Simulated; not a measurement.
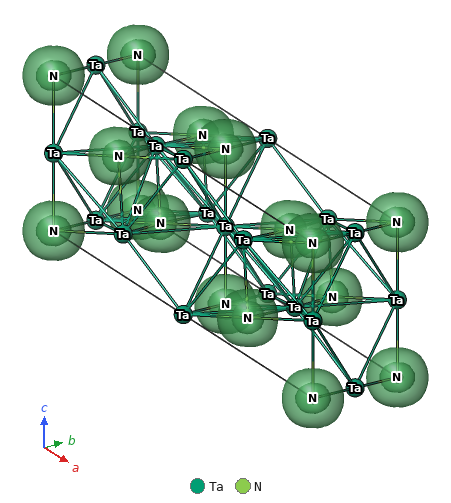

Figure 1: Ta4N3. Isosurface of the electron localisation function at 0.7 (green), seen at an oblique angle. Core shells and regions of very low density are left out. Sticks mark near contacts.

Space group C2/m; a structure from a database of computed crystals, not necessarily the ambient phase; changed on purpose from its base cell (strain +0.0450 x Voigt [0, 0, 0, 1, 0, 0], atoms carried along); computed without spin polarisation.

These are results of DFT r2SCAN, scalar-relativistic, plane waves, PAW, not measurements.

Core electrons are frozen (PAW), and the valence fields are smoothed inside the atomic spheres.

Q: Where are the electrons localised?

A: The surface consists of six regions wrapped around N (the valence shell of each), counted in one cell of 14 atoms. Any copies at cell faces, edges or corners count once.

Values along some short contacts:
Ta–N (2.15 Å): the ELF peaks at about 0.80 in the valence shell of N, 0.6 Å from its nucleus, and is about 0.15 at the midpoint; no shared electron pair shows on this line. Ta–Ta (2.89 Å): the ELF is about 0.40 at the midpoint.

Q: Does the calculation make it a metal, or give it a gap?

A: It has no gap at the Fermi level in this calculation; for some compounds with open d or f shells that is a failure of the functional, or of the magnetic order tried, and not a property.

Timing: the r2SCAN single point behind this (7 atoms in its input) took 3.8 min on 2 threads of Intel Xeon at 2.5 GHz (Skylake/Cascade Lake), with a peak memory of 1.7 GiB. Launch command: `dft run input.yaml --threads 2 --pin off --max-ram 5120MiB --backend cpu --events-out ev --progress --plain --runs-dir out`. The host was shared, and the program was a development build.
